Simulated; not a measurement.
**Energy of Ga along a strain of the cell**

System: Ga (Cmce, 4 atoms in the cell).
Method: DFT, PBEsol, all-electron LAPW, scalar-relativistic, no spin polarisation.

The 6 runs differ only in the geometry, by a strain of the cell at fixed fractional positions. Against run 4, the strain is εzz = η. The structure derives from an entry of the Crystallography Open Database.

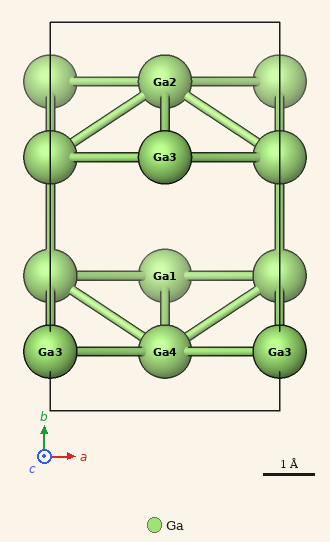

Figure 1. The structure of run 4 (ball-and-stick view of the cell 2 times as large as that of the calculation, set on its symmetry axes, along the c axis; atoms are numbered from 1 in the order of the input).

**Input of run 4**
```yaml
crystal:
  lattice:
    - [2.25535, -3.8224, 0.0]
    - [2.25535, 3.8224, 0.0]
    - [0.0, 0.0, 4.561867]
  atoms:
    - { symbol: Ga, position: [0.1525, 0.8475, 0.0785] }
    - { symbol: Ga, position: [0.6525, 0.3475, 0.4215] }
    - { symbol: Ga, position: [0.8475, 0.1525, 0.9215] }
    - { symbol: Ga, position: [0.3475, 0.6525, 0.5785] }
kpoints:
  mp_grid: { grid: [9, 9, 8] }
  band_path:
    path:
      - [0.0, 0.0, 0.0]
      - [-0.5, 0.5, 0.0]
      - [-0.337035342, 0.662964658, 0.0]
      - [0.337035342, 0.337035342, 0.0]
      - [0.0, 0.0, 0.0]
      - [0.0, 0.0, 0.5]
      - [0.337035342, 0.337035342, 0.5]
      - [-0.337035342, 0.662964658, 0.5]
      - [-0.5, 0.5, 0.5]
    npoints: 5
scf:
  occupations: { method: fermi_dirac, width: 0.05 }
hamiltonian:
  xc: pbesol
  pseudopotentials: { kind: all_electron, lapw: { basis_error: 0.001 } }
output:
  forces: true
  stress: true
  eigenvalues: true
```

Command:
```bash
dft run input.yaml --threads 1 --pin off --max-ram 6144MiB --backend cpu --events-out ev --progress --plain --runs-dir out
```

Lattice vectors (Å) and fractional positions of run 4:
```
   2.255350   -3.822400    0.000000
   2.255350    3.822400    0.000000
   0.000000    0.000000    4.561867
Ga  0.152500  0.847500  0.078500
Ga  0.652500  0.347500  0.421500
Ga  0.847500  0.152500  0.921500
Ga  0.347500  0.652500  0.578500
```

Run 5 differs from it as follows:
```diff
-    - [0.0, 0.0, 4.561867]
+    - [0.0, 0.0, 4.607034]
```

**Results, with one run withheld**

```csv
run,strain parameter η (%),"free energy per atom, from the lowest run given (meV)",pressure (GPa)
1,−3.9604,0.54,0.63
2,−2.9703,0.00,−0.01
3,−1.9802,0.71,−0.61
4,0.0000,5.42,−1.68
5,0.9901,?,?
6,1.9802,13.89,−2.53
```

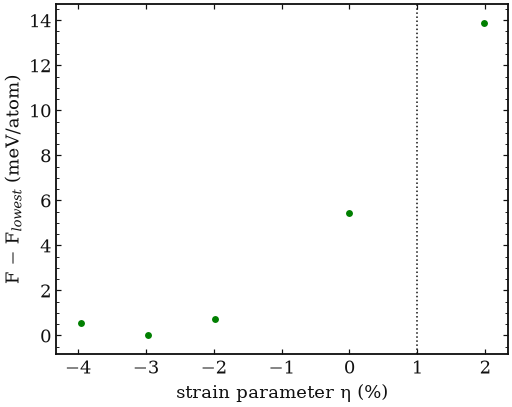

Figure 2. Free energy per atom of the runs given; the dotted line marks run 5.

Estimate the energy of run 5 from the others.

A cubic polynomial in the coordinate, fitted to the 5 runs given, misses them by under 0.01 meV per atom. With x = η + 1.3861, it reads F = 1.6793 + 1.9707 x + 0.54951 x² − 0.017059 x³ (meV per atom). At run 5 it gives 9.24 meV per atom, and the run itself gives 9.24. The fit has its minimum at η = −3.0503 %.

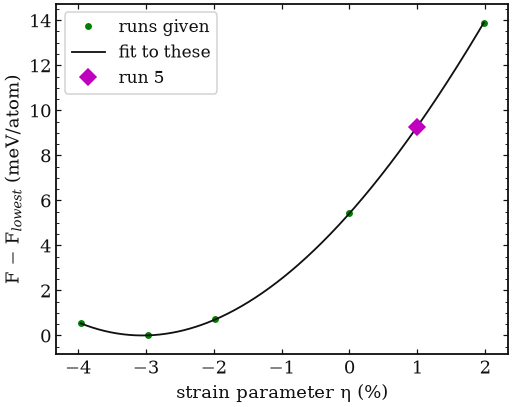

Figure 3. The fit and the withheld run.

**Output, shortened to warnings, some set-up lines, iterations and results (run 5)**
```
Basis set: ecut = 324.48442346306126 eV, 1073 PW (Γ), exchange–correlation at level 2
Symmetry: 8 space group operations
k-points: 125 of 648
Initial density: superposition of atomic densities (chi_scale 0.1, normalization cell)
[...]
SCF iter   1: F=—  HF=-211440.296966 eV  |F-HF|=—  |Δ(HF+E_count)|=         —  Δρ=1.97e-2  dr2=2.26e-1  ethr=2.68e-4  ⟨swp⟩=2.9  Hψ=39746  notcnv=0
SCF iter   2: F=—  HF=-211440.416107 eV  |F-HF|=—  |Δ(HF+E_count)|=   1.19e-1  Δρ=3.21e-3  dr2=1.82e-2  ethr=2.17e-5  ⟨swp⟩=2.0  Hψ=32164  notcnv=0
SCF iter   3: F=—  HF=-211440.144205 eV  |F-HF|=—  |Δ(HF+E_count)|=   2.72e-1  Δρ=3.31e-3  dr2=6.59e-3  ethr=2.17e-5  ⟨swp⟩=3.0  Hψ=22255  notcnv=0
SCF iter   4: F=—  HF=-211440.120418 eV  |F-HF|=—  |Δ(HF+E_count)|=   2.38e-2  Δρ=1.09e-3  dr2=6.46e-4  ethr=7.85e-6  ⟨swp⟩=2.0  Hψ=18004  notcnv=0
SCF iter   5: F=—  HF=-211440.120115 eV  |F-HF|=—  |Δ(HF+E_count)|=         —  Δρ=2.01e-4  dr2=3.40e-5  ethr=7.70e-7  ⟨swp⟩=2.0  Hψ=18003  notcnv=0
SCF iter   6: F=—  HF=-211440.120098 eV  |F-HF|=—  |Δ(HF+E_count)|=   1.64e-5  Δρ=3.88e-5  dr2=6.35e-7  ethr=4.04e-8  ⟨swp⟩=2.5  Hψ=18123  notcnv=0
SCF iter   7: F=-211440.120099 eV  HF=-211440.120099 eV  |F-HF|=1.15e-8  |Δ(HF+E_count)|=   3.90e-7  Δρ=6.57e-6  dr2=2.19e-8  ethr=7.56e-10  ⟨swp⟩=2.9  Hψ=18328  notcnv=0
SCF 1 converged in 7 iterations: F = -211440.120099 eV  dr2 = 2.19e-8
NSCF: frozen V_eff on 41 k-points
SCF converged after 7 iterations
Free energy (F): -211440.120099 eV
Harris-Foulkes:  -211440.120099 eV  (|F-HF|=1.15e-8)
Internal energy: -211440.111917 eV  (E = F + TS)
E sigma→0 (E₀):  -211440.116008 eV
Entropy (-TS):   -0.008182 eV (-2.046 meV/atom)
Fermi energy:    10.700166 eV
--- Per-component energies (eV) ---
  E_band       = -3160.176905
  E_kinetic    = 215572.833765
  E_xc         = -8075.163477
  E_electrostatic = -418937.782205  (all electrons and nuclei)
  E_smearing   = -0.008182  (= −TS)
  E_closure    = 0.000000  (closes the sum)
  E_atoms      = -211426.824509  (free atoms, spherical and without spin; not in F)
  Σ components = -211440.120099   (vs F -211440.120099, Δ=0.00e0)
  Basis errors (estimates in eV, not in F): energy 4.1e-4 per atom: plane waves 3.8e-4 (2.2e-4 summed), levels above the bands 2.9e-64, relativity 2.0e-9, radial functions 2.5e-5, core shells 2.6e-10; eigenvalues (radial functions only) 4.5e-7; not estimated: angular momenta, meshes, grids; target …
--- Forces (eV/Å), atoms counted from 1 ---
  atom   1  Ga     0.00000000    -0.46804449     0.12860164
  atom   2  Ga     0.00000000    -0.46804449    -0.12860164
  atom   3  Ga    -0.00000000     0.46804449    -0.12860164
  atom   4  Ga    -0.00000000     0.46804449     0.12860164
  max |Σ_I F_I| component: 4.34e-19 eV/Å
--- Stress (GPa, compression-positive) ---
       -2.954318       0.000000       0.000000
        0.000000       0.077731       0.000000
        0.000000       0.000000      -3.500967
  P = ⅓ Tr σ = -2.1259 GPa (-21.259 kbar)
```

Run times: 6 timed runs behind this (inputs of 4 atoms) took 37 to 38 s of wall time each (median 38 s), on one thread of AMD EPYC 9R45 (Zen 5). The hosts were shared, and the program was a development build.
